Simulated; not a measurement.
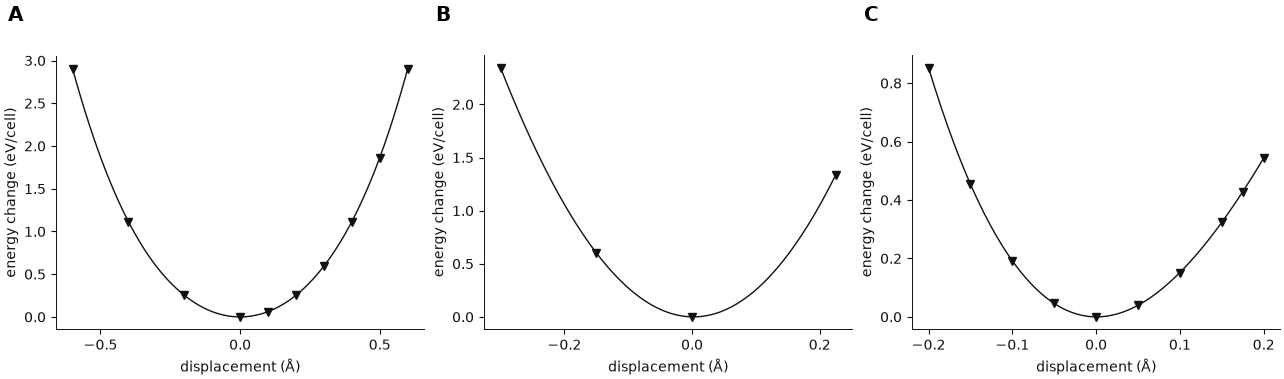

Each panel shows the energy change against displacement for one of these solids: BN, P6_3mc (No. 186), 6.0 Å³/atom, direction [0.0, 0.0, 1.0], moved atom 1; C, P6_3/mmc (No. 194), 11.2 Å³/atom, direction [-0.5, -0.86603, 0.0], moved atom 1; Rh, Fm-3m (No. 225), 13.8 Å³/atom, direction [0.70711, 0.70711, 0.0], moved atom 1.

How it was computed, with an electronic-structure code: one atom of a crystal moved along a line, all else fixed, by plane-wave density functional theory with PAW datasets, free energies less that of the undisturbed cell, pressure positive in compression; scalar-relativistic. Level: PBE, no spin polarisation.

**Which panel belongs to which solid?**

A is Rh (energy change from 0.00 eV/cell to 2.91 eV/cell); B is C (energy change from 0.00 eV/cell to 2.35 eV/cell); C is BN (energy change from 0.0000 eV/cell to 0.8528 eV/cell).

For BN, limits of the calculation: reference crystal is not relaxed.

For Rh, limits of the calculation: reference crystal is not relaxed.

Timing: 21 of the runs behind this (PBE single point; inputs of 4 to 8 atoms) took 0.99 s to 1.9 min of wall time each (median 9 s), on 1 to 2 threads of various Arm Neoverse and Intel Xeon processors. The hosts were shared, so the times are rough. The program was a development build.
